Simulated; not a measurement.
System: LuH2.

```
Lu H
1.0
     5.03300    0.00000    0.00000
     0.00000    5.03300    0.00000
     0.00000    0.00000    5.03300
Lu H
4 8
Direct
  0.00000 0.00000 0.00000
  0.50000 0.50000 0.00000
  0.50000 0.00000 0.50000
  0.00000 0.50000 0.50000
  0.25000 0.25000 0.25000
  0.75000 0.75000 0.25000
  0.75000 0.25000 0.75000
  0.25000 0.75000 0.75000
  0.75000 0.25000 0.25000
  0.25000 0.75000 0.25000
  0.25000 0.25000 0.75000
  0.75000 0.75000 0.75000
```

Space group Fm-3m; computed without spin polarisation.

Theory: DFT, PBE, PAW with the program's default frozen-core files, scalar-relativistic.

What will maps of the valence pseudo-density and electron localisation function show?

Lu–H (2.18 Å): ρ is about 0.39 e/Å³ halfway; the ELF climbs to about 1 towards the hydrogen.

Metal or insulator at this level of theory?

It has no gap at the Fermi level at this level of theory.

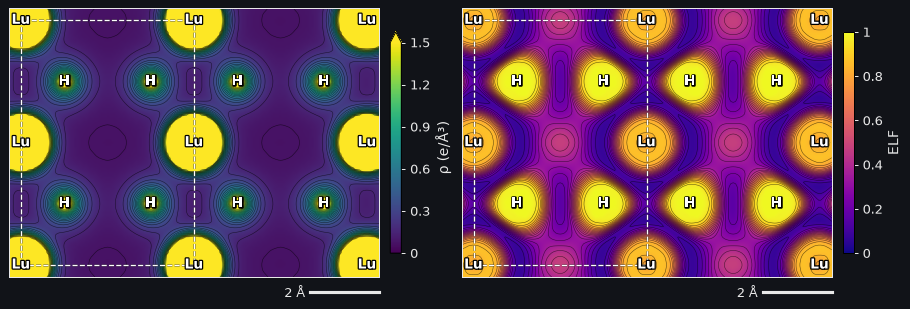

Computed valence pseudo-density and electron localisation function on the (101) plane of the conventional cell, in this order. 

Cost: the run behind this (3 atoms in its input) took 11 s of wall time on one thread of AMD EPYC 9R45 (Zen 5), with a peak memory of 0.42 GiB. The host was shared, so the time is rough. The program was a development build.
